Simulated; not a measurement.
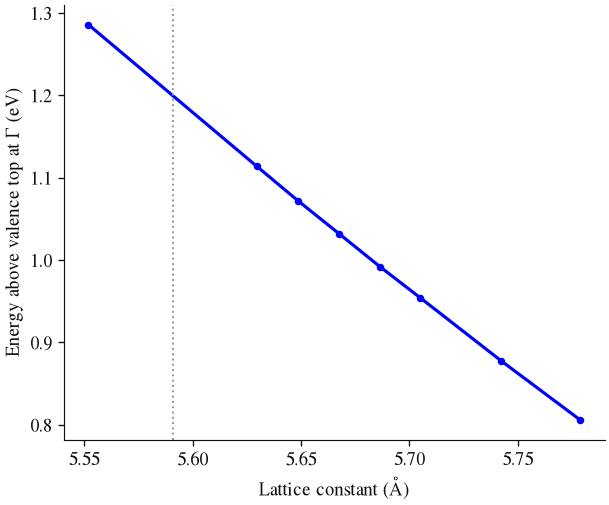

Lowest conduction level at Γ, counted from the valence-band top at Γ. One run is left out (dotted line).

System: zincblende ZnSe, space group F-43m, 2 atoms in the primitive cell. The cell is scaled uniformly. LDA, all-electron LAPW, no spin polarisation, no spin-orbit coupling, 8×8×8 k mesh.

| cell | Γ (eV) | pressure (GPa) |
| --- | --- | --- |
| a = 5.552 Å | 1.29 | 0.6 |
| a = 5.630 Å | 1.11 | −2.2 |
| a = 5.649 Å | 1.07 | −2.8 |
| a = 5.668 Å | 1.03 | −3.4 |
| a = 5.686 Å | 0.99 | −3.9 |
| a = 5.705 Å | 0.95 | −4.4 |
| a = 5.742 Å | 0.88 | −5.4 |
| a = 5.779 Å | 0.81 | −6.2 |

Q: Estimate the values at a = 5.591 Å.

A: A fit through the other points against the logarithm of the volume gives 1.20 eV at Γ (a straight line). The run itself gives 1.20 eV, within 0.01 eV of the estimate.

Q: What is the deformation potential dE/d ln V?

A: A straight line against ln V has a slope of −4.0 eV at Γ.

Spin-orbit coupling is left out, which matters for Se. LDA, GGA and most meta-GGA functionals understate gaps.

Run times: 9 timed runs behind this (inputs of 2 atoms) needed 16 to 19 s of wall time each (median 19 s), on one thread of various Intel Xeon processors. The hosts were shared, so the times are rough. The program was a development build.
